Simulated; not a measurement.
## TiO$_{2}$: geometry relaxation (part 3 of 3)

TiO$_{2}$ (slab, 24 atoms in the cell); DFT PBE+D3(BJ), scalar-relativistic, plane waves, PAW, no spin polarisation; cutoff 420 eV, 2×3×1 k-mesh, Gaussian smearing of 0.05 eV. The structure derives from an entry of the Crystallography Open Database. The input holds or restrains some coordinates. It belongs to a series of runs on one base structure; here: clean slab, lower planes held.

Geometry of the input (Å; fractional positions):
```
7.5747  0.0000  0.0000
-1.8937  5.1467  0.0000
0.0000  0.0000  21.8679
O  0.1577  0.6306  0.3658
O  0.6577  0.6306  0.3658
Ti 0.0677  0.2708  0.3993
Ti 0.5677  0.2708  0.3993
O  0.2996  0.1983  0.4061
O  0.7996  0.1983  0.4061
O  0.4777  0.9109  0.4329
O  0.9777  0.9109  0.4329
Ti 0.2096  0.8385  0.4396
Ti 0.7096  0.8385  0.4396
O  0.1196  0.4786  0.4731
O  0.6196  0.4786  0.4731
O  0.2253  0.9014  0.5269
O  0.7253  0.9014  0.5269
Ti 0.1354  0.5415  0.5604
Ti 0.6354  0.5415  0.5604
O  0.3673  0.4691  0.5671
O  0.8673  0.4691  0.5671
O  0.5454  0.1817  0.5939
O  0.0454  0.1817  0.5939
Ti 0.2773  0.1092  0.6007
Ti 0.7773  0.1092  0.6007
O  0.1873  0.7494  0.6342
O  0.6873  0.7494  0.6342
```

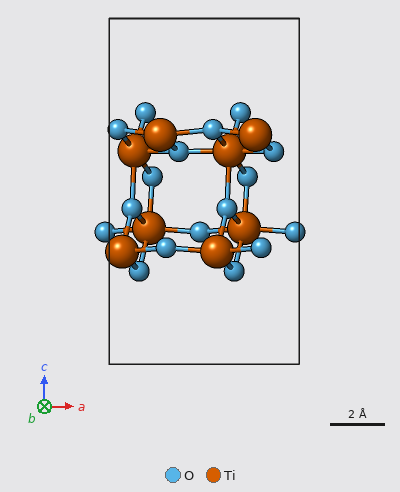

*The geometry at step 4 of the log (ball-and-stick view of the cell of the calculation, with the vacuum cut short, along the b axis).*

### Output, continued
```
--- Relaxed structure (6 steps of the walk, 5 accepted, 0 SCFs on fresh bases) ---
  F+E_penalty+E_count = -29109.72223120 eV   max|allowed force component| = 2.922e-2 eV/Å
  atoms:
    - { symbol: O, position: [0.1576574043, 0.6306296174000001, 0.3658337417] }
    - { symbol: O, position: [0.6576574043, 0.6306296174000001, 0.3658337417] }
    - { symbol: Ti, position: [0.067691746, 0.270766984, 0.39934776930000004] }
    - { symbol: Ti, position: [0.5676917460000002, 0.270766984, 0.39934776930000004] }
    - { symbol: O, position: [0.2995803408, 0.19832136340000003, 0.40609463400000007] }
    - { symbol: O, position: [0.7995803408000001, 0.19832136340000003, 0.40609463400000007] }
    - { symbol: O, position: [0.4777260876, 0.9109043506000001, 0.43286179680000003] }
    - { symbol: O, position: [0.9777260875999999, 0.9109043506000001, 0.43286179680000003] }
    - { symbol: Ti, position: [0.20961468249999998, 0.83845873, 0.43960866159999995] }
    - { symbol: Ti, position: [0.7096146825, 0.83845873, 0.43960866159999995] }
    - { symbol: O, position: [0.11964902409999997, 0.4785960966000001, 0.47312268909999994] }
    - { symbol: O, position: [0.6196490240999999, 0.4785960966000001, 0.47312268909999994] }
    - { symbol: O, position: [0.22619511206638618, 0.9046788759597488, 0.5279273487159494] }
    - { symbol: O, position: [0.7261951120663862, 0.9046788759597488, 0.5279273487159494] }
    - { symbol: Ti, position: [0.13426685777270084, 0.5370974872728935, 0.5683556683911072] }
    - { symbol: Ti, position: [0.6342668577727008, 0.5370974872728935, 0.5683556683911072] }
    - { symbol: O, position: [0.365739565999855, 0.4629664818978875, 0.5691998002590434] }
    - { symbol: O, position: [0.865739565999855, 0.4629664818978875, 0.5691998002590434] }
    - { symbol: O, position: [0.5460106830302348, 0.18402819979584162, 0.6071882572944312] }
    - { symbol: O, position: [0.04601068303023486, 0.18402819979584162, 0.6071882572944312] }
    - { symbol: Ti, position: [0.26994026544291055, 0.07970128095315382, 0.5979642508069717] }
    - { symbol: Ti, position: [0.7699402654429104, 0.07970128095315382, 0.5979642508069717] }
    - { symbol: O, position: [0.19088729415365993, 0.7636403041781185, 0.6353581219506134] }
    - { symbol: O, position: [0.6908872941536599, 0.7636403041781185, 0.6353581219506134] }
```

### Trajectory as extended XYZ (Å, eV, eV/Å), 4 of the 6 frames kept, from step=1 to step=6
```
24
Lattice="7.5747 0.0000 0.0000 -1.8937 5.1467 0.0000 0.0000 0.0000 21.8679" Properties=species:S:1:pos:R:3:forces:R:3 step=1 energy=-29108.12314
O     0.0000    3.2456    8.0000    0.0006  -1.8046   1.0028
O     3.7874    3.2456    8.0000    0.0006  -1.8046   1.0028
Ti    0.0000    1.3935    8.7329   -0.0007   3.8386   1.7329
Ti    3.7874    1.3935    8.7329   -0.0007   3.8386   1.7329
O     1.8937    1.0207    8.8804    0.0002   0.2858  -1.1058
O     5.6811    1.0207    8.8804    0.0002   0.2858  -1.1058
O     1.8937    4.6881    9.4658    0.0000   0.3838  -0.1107
O     5.6811    4.6881    9.4658    0.0000   0.3838  -0.1107
Ti    0.0000    4.3153    9.6133    0.0001  -1.5747  -1.8857
Ti    3.7874    4.3153    9.6133    0.0001  -1.5747  -1.8857
O     0.0000    2.4632   10.3462   -0.0004  -1.0119  -0.7024
O     3.7874    2.4632   10.3462   -0.0004  -1.0119  -0.7024
O     0.0000    4.6392   11.5217    0.0004   1.0119   0.7023
O     3.7874    4.6392   11.5217    0.0004   1.0119   0.7023
Ti    0.0000    2.7871   12.2546   -0.0001   1.5747   1.8858
Ti    3.7874    2.7871   12.2546   -0.0001   1.5747   1.8858
O     1.8937    2.4142   12.4021    0.0000  -0.3838   0.1107
O     5.6811    2.4142   12.4021    0.0000  -0.3838   0.1107
O     3.7874    0.9350   12.9874   -0.0002  -0.2858   1.1058
O     0.0000    0.9350   12.9874   -0.0002  -0.2858   1.1058
Ti    1.8937    0.5621   13.1350    0.0007  -3.8386  -1.7329
Ti    5.6811    0.5621   13.1350    0.0007  -3.8386  -1.7329
O     0.0000    3.8567   13.8679   -0.0006   1.8046  -1.0028
O     3.7874    3.8567   13.8679   -0.0006   1.8046  -1.0028
24
Lattice="7.5747 0.0000 0.0000 -1.8937 5.1467 0.0000 0.0000 0.0000 21.8679" Properties=species:S:1:pos:R:3:forces:R:3 step=3 energy=-29109.61488
O     0.0000    3.2456    8.0000    0.0006  -1.5831   1.0899
O     3.7874    3.2456    8.0000    0.0006  -1.5831   1.0899
Ti    0.0000    1.3935    8.7329   -0.0006   4.0532   2.0214
Ti    3.7874    1.3935    8.7329   -0.0006   4.0532   2.0214
O     1.8937    1.0207    8.8804    0.0001   0.2082  -1.0780
O     5.6811    1.0207    8.8804    0.0001   0.2082  -1.0780
O     1.8937    4.6881    9.4658    0.0003   0.3298   0.0729
O     5.6811    4.6881    9.4658    0.0003   0.3298   0.0729
Ti    0.0000    4.3153    9.6133    0.0000  -2.2172  -2.3592
Ti    3.7874    4.3153    9.6133    0.0000  -2.2172  -2.3592
O     0.0000    2.4632   10.3462   -0.0006  -0.8795   0.0668
O     3.7874    2.4632   10.3462   -0.0006  -0.8795   0.0668
O     0.0002    4.6159   11.5437    0.0001   0.0337  -0.6450
O     3.7875    4.6159   11.5437    0.0001   0.0337  -0.6450
Ti    0.0000    2.7688   12.3948   -0.0002  -0.5737   0.3621
Ti    3.7873    2.7688   12.3948   -0.0002  -0.5737   0.3621
O     1.8937    2.3375   12.4678    0.0004   0.4392  -0.2593
O     5.6810    2.3375   12.4678    0.0004   0.4392  -0.2593
O     3.7874    0.9103   13.2774   -0.0005   0.1947  -0.1479
O     0.0000    0.9103   13.2774   -0.0005   0.1947  -0.1479
Ti    1.8938    0.3879   13.0656    0.0006   0.8760   0.1486
Ti    5.6811    0.3879   13.0656    0.0006   0.8760   0.1486
O    -0.0002    3.9409   13.8512   -0.0003  -0.8824   0.7300
O     3.7872    3.9409   13.8512   -0.0003  -0.8824   0.7300
24
Lattice="7.5747 0.0000 0.0000 -1.8937 5.1467 0.0000 0.0000 0.0000 21.8679" Properties=species:S:1:pos:R:3:forces:R:3 step=4 energy=-29109.61029 accepted=F
O     0.0000    3.2456    8.0000    0.0006  -1.5019   1.1155
O     3.7874    3.2456    8.0000    0.0006  -1.5019   1.1155
Ti    0.0000    1.3935    8.7329   -0.0005   4.0999   2.1181
Ti    3.7874    1.3935    8.7329   -0.0005   4.0999   2.1181
O     1.8937    1.0207    8.8804    0.0000   0.1859  -1.0941
O     5.6811    1.0207    8.8804    0.0000   0.1859  -1.0941
O     1.8937    4.6881    9.4658    0.0003   0.3029   0.1128
O     5.6811    4.6881    9.4658    0.0003   0.3029   0.1128
Ti    0.0000    4.3153    9.6133    0.0000  -2.4600  -2.5453
Ti    3.7874    4.3153    9.6133    0.0000  -2.4600  -2.5453
O     0.0000    2.4632   10.3462   -0.0006  -0.6942   0.5127
O     3.7874    2.4632   10.3462   -0.0006  -0.6942   0.5127
O     0.0002    4.6744   11.5373   -0.0001   0.0535   1.1498
O     3.7876    4.6744   11.5373   -0.0001   0.0535   1.1498
Ti   -0.0001    2.7365   12.5058   -0.0001   0.1191  -1.0881
Ti    3.7873    2.7365   12.5058   -0.0001   0.1191  -1.0881
O     1.8936    2.3907   12.4747    0.0001  -0.1845   0.1648
O     5.6810    2.3907   12.4747    0.0001  -0.1845   0.1648
O     3.7874    0.9431   13.3044    0.0001  -0.1870   0.1870
O     0.0000    0.9431   13.3044    0.0001  -0.1870   0.1870
Ti    1.8938    0.3823   13.1015    0.0001   0.2871  -0.7984
Ti    5.6811    0.3823   13.1015    0.0001   0.2871  -0.7984
O    -0.0002    3.9209   13.9334    0.0000  -0.0228   0.1634
O     3.7872    3.9209   13.9334    0.0000  -0.0228   0.1634
24
Lattice="7.5747 0.0000 0.0000 -1.8937 5.1467 0.0000 0.0000 0.0000 21.8679" Properties=species:S:1:pos:R:3:forces:R:3 step=6 energy=-29109.72223
O     0.0000    3.2456    8.0000    0.0006  -1.5431   1.0962
O     3.7874    3.2456    8.0000    0.0006  -1.5431   1.0962
Ti    0.0000    1.3935    8.7329   -0.0006   4.0788   2.0660
Ti    3.7874    1.3935    8.7329   -0.0006   4.0788   2.0660
O     1.8937    1.0207    8.8804    0.0001   0.1991  -1.0917
O     5.6811    1.0207    8.8804    0.0001   0.1991  -1.0917
O     1.8937    4.6881    9.4658    0.0003   0.3156   0.0851
O     5.6811    4.6881    9.4658    0.0003   0.3156   0.0851
Ti    0.0000    4.3153    9.6133    0.0000  -2.3066  -2.3806
Ti    3.7874    4.3153    9.6133    0.0000  -2.3066  -2.3806
O     0.0000    2.4632   10.3462   -0.0005  -0.7439   0.2201
O     3.7874    2.4632   10.3462   -0.0005  -0.7439   0.2201
O     0.0002    4.6561   11.5446    0.0000   0.0083   0.0084
O     3.7876    4.6561   11.5446    0.0000   0.0083   0.0084
Ti   -0.0001    2.7643   12.4287   -0.0001   0.0031  -0.0043
Ti    3.7873    2.7643   12.4287   -0.0001   0.0031  -0.0043
O     1.8937    2.3827   12.4472    0.0002  -0.0164  -0.0199
O     5.6810    2.3827   12.4472    0.0002  -0.0164  -0.0199
O     3.7874    0.9471   13.2779   -0.0001  -0.0075   0.0173
O     0.0000    0.9471   13.2779   -0.0001  -0.0075   0.0173
Ti    1.8938    0.4102   13.0762    0.0001   0.0292   0.0085
Ti    5.6812    0.4102   13.0762    0.0001   0.0292   0.0085
O    -0.0002    3.9302   13.8939    0.0000  -0.0166  -0.0049
O     3.7872    3.9302   13.8939    0.0000  -0.0166  -0.0049
```

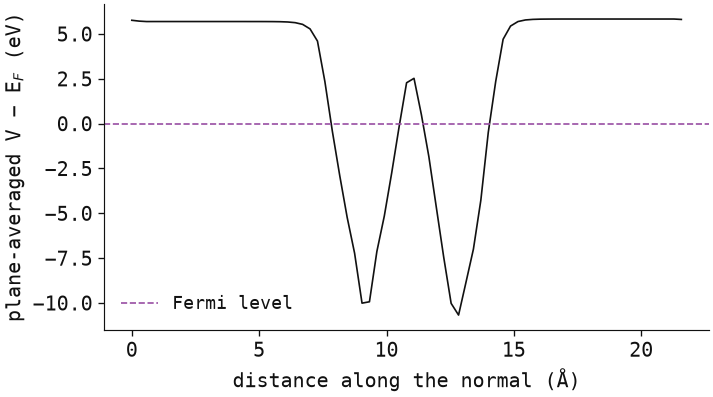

*Plane average of the electrostatic potential energy of an electron across the cell, from the Fermi level.*

The vacuum level lies 5.83 eV above the Fermi level on the upper side and 5.69 eV on the lower.

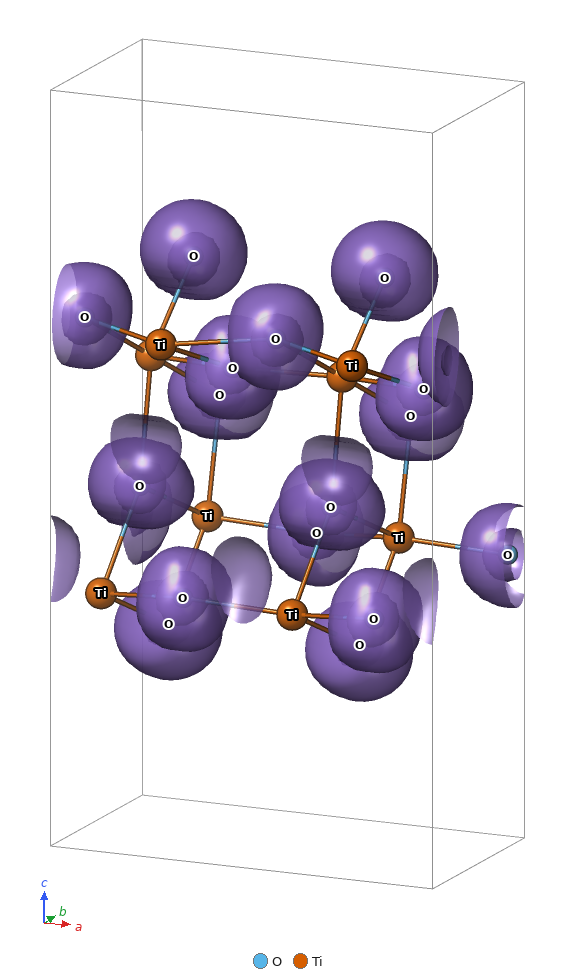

*Isosurface of the electron localisation function at 0.75 (purple), seen slightly off an axis. Only the valence region is drawn (cores and ρ < 0.01 e/Å³ removed). Sticks mark near contacts.*

Counts are for one cell; the picture repeats the cell along the surface.  Values along some short contacts: Ti–O (1.78 Å): the ELF is about 0.30 at the midpoint. Ti–Ti (2.87 Å): the ELF is about 0.15 at the midpoint. In a PAW calculation such maps are meaningful between the atoms, not at the nuclei.

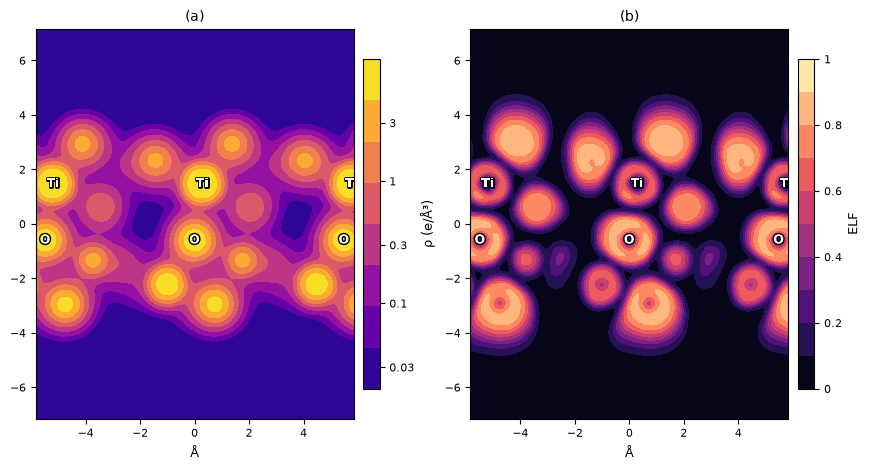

*(a) valence pseudo-density; (b) electron localisation function on the (100) plane of the calculation cell, a cut from vacuum to vacuum.*

The density dies away to nearly zero in the vacuum. The strong features right at Ti lie inside the PAW spheres (semicore, d or f shells) and say nothing about bonding.

### Key numbers

- outcome: converged under the restraints of the input
- electrons treated: 192
- free energy: −29109.7222 eV
- vacuum level above the Fermi level, top face: 5.83 eV
- vacuum level above the Fermi level, bottom face: 5.69 eV
- Fermi energy: −1.119 eV
- gap on the k-point mesh: 2.08 eV
- final volume: 852.51 Å³
- vacuum level above the Fermi level (upper face): 5.83 eV
- largest force (length of the vector) at the end, held atoms and coordinates included: 4.572 eV/Å
- wall time: 69 s (CPU time 8.1 min)
- peak memory: 1.9 GiB

The program warns: the exchange-correlation potential is rough where the density is thin.
